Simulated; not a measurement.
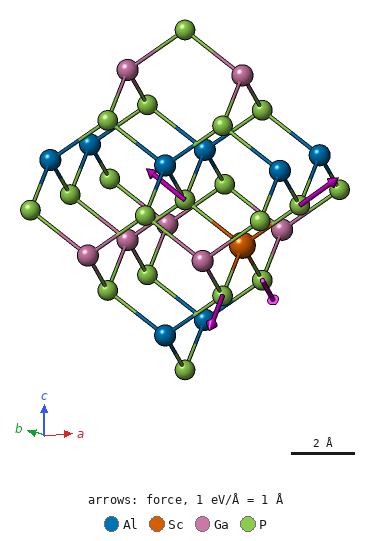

Starting geometry of a defect cell of composition ScAl₈Ga₇P₁₆ with the computed forces as purple arrows. A ball-and-stick model of the atoms within 5.8 Å of the atom that moves most (axes of the conventional cell (2 times the calculation's cell)), seen from a free direction. Lengths and directions refer to the drawn axes.

Case: Sc on a Ga site (a), charge +0, atoms relaxed at the host's cell.

These are results of an electronic-structure code, DFT PBE, scalar-relativistic, plane waves, PAW, not measurements.

Input file:
```yaml
crystal:
  lattice:
    - [0.0, 7.7921502913, 5.5019999399]
    - [0.0, -7.7921502913, 5.5019999399]
    - [7.7921502913, 0.0, -5.5019999399]
  atoms:
    - { symbol: Al, position: [0.75, 0.0, 0.25] }
    - { symbol: Al, position: [0.5, 0.25, 0.25] }
    - { symbol: Al, position: [0.0, 0.75, 0.25] }
    - { symbol: Al, position: [0.25, 0.5, 0.25] }
    - { symbol: Al, position: [0.5, 0.75, 0.75] }
    - { symbol: Al, position: [0.75, 0.5, 0.75] }
    - { symbol: Al, position: [0.25, 0.0, 0.75] }
    - { symbol: Al, position: [0.0, 0.25, 0.75] }
    - { symbol: Sc, position: [0.25, 0.75, 0.0] }
    - { symbol: Ga, position: [0.0, 0.0, 0.0] }
    - { symbol: Ga, position: [0.5, 0.5, 0.0] }
    - { symbol: Ga, position: [0.75, 0.25, 0.0] }
    - { symbol: Ga, position: [0.0, 0.5, 0.5] }
    - { symbol: Ga, position: [0.25, 0.25, 0.5] }
    - { symbol: Ga, position: [0.75, 0.75, 0.5] }
    - { symbol: Ga, position: [0.5, 0.0, 0.5] }
    - { symbol: P, position: [0.7505782768, 0.0005782768, 0.5] }
    - { symbol: P, position: [0.5005782768, 0.2505782768, 0.5] }
    - { symbol: P, position: [0.0005782768, 0.7505782768, 0.5] }
    - { symbol: P, position: [0.2505782768, 0.5005782768, 0.5] }
    - { symbol: P, position: [0.5005782768, 0.7505782768, 0.0] }
    - { symbol: P, position: [0.7505782768, 0.5005782768, 0.0] }
    - { symbol: P, position: [0.2505782768, 0.0005782768, 0.0] }
    - { symbol: P, position: [0.0005782768, 0.2505782768, 0.0] }
    - { symbol: P, position: [0.7494217232, 0.2494217232, 0.25] }
    - { symbol: P, position: [0.4994217232, 0.4994217232, 0.25] }
    - { symbol: P, position: [0.9994217232, 0.9994217232, 0.25] }
    - { symbol: P, position: [0.2494217232, 0.7494217232, 0.25] }
    - { symbol: P, position: [0.4994217232, 0.9994217232, 0.75] }
    - { symbol: P, position: [0.7494217232, 0.7494217232, 0.75] }
    - { symbol: P, position: [0.2494217232, 0.2494217232, 0.75] }
    - { symbol: P, position: [0.9994217232, 0.4994217232, 0.75] }
  host:
    lattice:
      - [3.8960751457, 0.0, 0.0]
      - [0.0, 3.8960751457, 0.0]
      - [0.0, 0.0, 5.5019999399]
    atoms:
      - { symbol: Al, position: [0.5, 0.5, 0.5] }
      - { symbol: Ga, position: [0.0, 0.0, 0.0] }
      - { symbol: P, position: [0.0, 0.5, 0.2511565535] }
      - { symbol: P, position: [0.5, 0.0, 0.7488434465] }
basis:
  ecutwfc: 420
  xc_grid: 2
kpoints:
  mp_grid: { grid: [2, 2, 2], shift: [0.0, 0.0, 0.0] }
hamiltonian:
  xc: pbe
scf:
  occupations: { method: gaussian, width: 0.01 }
output:
  forces: true
  stress: false
  eigenvalues: true
  charged_corrections:
    defect_position: [0.25, 0.75, 0.0]
    epsilon: [[11.5754, 0.0, 0.0], [0.0, 11.5754, 0.0], [0.0, 0.0, 11.6347]]
  write_density: true
  write_potential: true
  elf: true
  volumetric_format: npy
relax:
  adjacent_minimum: "off"
  f_tol: 0.025
  max_steps: 45
```

Launched with:
```bash
dft run input.yaml --threads 4 --pin off --max-ram 8192MiB --backend cpu --events-out ev --progress --plain --runs-dir out
```

Question: Is this structure relaxed? If not, where do the atoms go?

Answer: It isn't relaxed: the largest force vector, on P atoms, is 1.65 eV/Å. The atoms end up moving mostly along the starting forces (cosine between the two patterns 0.92). The largest moves, 0.13 Å, are those of P21, P23, P28 and P32. P21 goes along [−1 1 1]. Largest moves by element: P 0.13 Å, Ga 0.04 Å, Al 0.03 Å. Sc stays in place. The cell stays as it was. Near-neighbour distances that change, for instance: Sc9–P21 2.388 → 2.522 Å, Al1–P21 2.381 → 2.364 Å, Al1–P27 2.381 → 2.367 Å, Ga10–P24 2.388 → 2.374 Å. Among the angles between lasting bonds that change: P21–Ga11–P22 109.3° → 106.4°, P21–Al5–P30 109.3° → 106.6°, Al1–P21–Sc9 109.4° → 106.9°. The energy falls by 0.430 eV per cell of the calculation in 2 geometry steps. The largest force component goes from 1.3 to 0.014 eV/Å. The run took 28 s on 4 threads of Arm Neoverse V1, on a shared host, peak memory 2.1 GiB.
